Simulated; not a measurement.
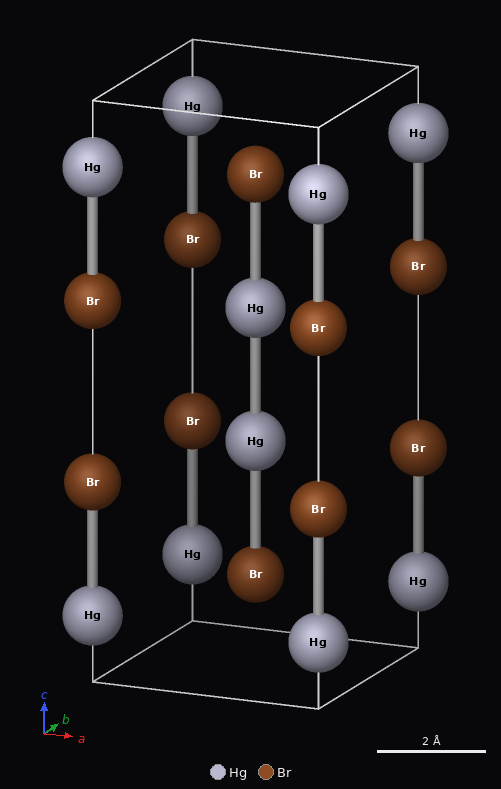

Drawn in the ball-and-stick manner and seen slightly off an axis. The conventional unit cell is outlined; an atom on or near a face, edge or corner is repeated at each equivalent position.

Edges and angles: a = 4.61 Å, b = 4.61 Å, c = 11.26 Å, α = 90.00°, β = 90.00°, γ = 90.00°.

### What is the formula unit?

HgBr. The cell holds 4 Hg, 4 Br, counting shared atoms by their share.

### What kind of lattice is this?

Body-centred tetragonal.

### Give the space group.

I4/mmm (No. 139), with Hg on 4e and Br on 4e.

The starting point was a structure listed in the Materials Project. Earlier steps of the study may have refined or changed the cell and positions. It was run through an electronic-structure code as a DFT input.

Timing: the r2SCAN+rVV10 single point behind this (4 atoms in its input) needed 8.5 s of wall time on 2 threads of AMD EPYC 9R45 (Zen 5), with a peak memory of 1.3 GiB. The host was shared with other jobs. The program was a development build.
